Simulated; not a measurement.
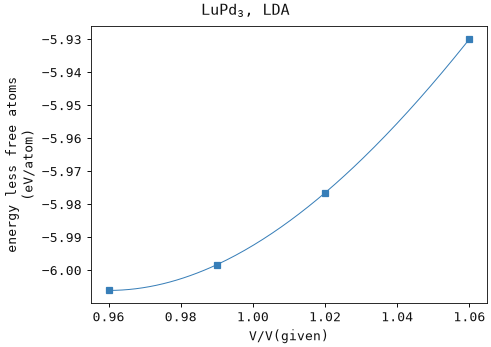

Plotted: energy less free atoms against V/V(given) for LuPd₃, space group Pm-3m (No. 221).

The given structure:
```
CELL_PARAMETERS angstrom
4.02900 0.00000 0.00000
0.00000 4.02900 0.00000
0.00000 0.00000 4.02900
ATOMIC_POSITIONS crystal
Lu 0.00000 0.00000 0.00000
Pd 0.00000 0.50000 0.50000
Pd 0.50000 0.00000 0.50000
Pd 0.50000 0.50000 0.00000
```

Calculation: periodic Kohn-Sham DFT of a crystal at fixed atoms, scaled to the stated factor times the given cell; pressure positive in compression, energy less spherical unpolarised free atoms. Level: LDA.

| setting | value |
| --- | --- |
| method | all-electron LAPW |
| relativity | scalar |
| k mesh | 10×10×10 |
| occupations | Fermi–Dirac |
| smearing width | 0.05 eV |
| basis error target | 1 (meV/atom) |
| nucleus | Gaussian |

V(given) is 16.35 Å³/atom.

From this curve and the settings, what does the calculation give for the pressure at the same points?

The pressure falls from 0.0 GPa at V/V(given) 0.96 to −13.6 GPa at 1.06.

| V/V(given) | pressure (GPa) |
| --- | --- |
| 0.96 | 0.0 |
| 0.99 | −5.0 |
| 1.02 | −9.1 |
| 1.06 | −13.6 |

Caveats: no spin-orbit coupling on heavy atoms.

Time and hardware: 4 timed runs behind this (inputs of 4 atoms) needed 2 to 2.6 min of wall time each, on one thread of AMD EPYC 7R43 (Zen 3). Launch command: `dft run input.yaml --threads 1 --pin off --max-ram 4096MiB --backend cpu --events-out ev --progress --plain --runs-dir out`. The hosts were shared, so the times are rough. The program was a development build.
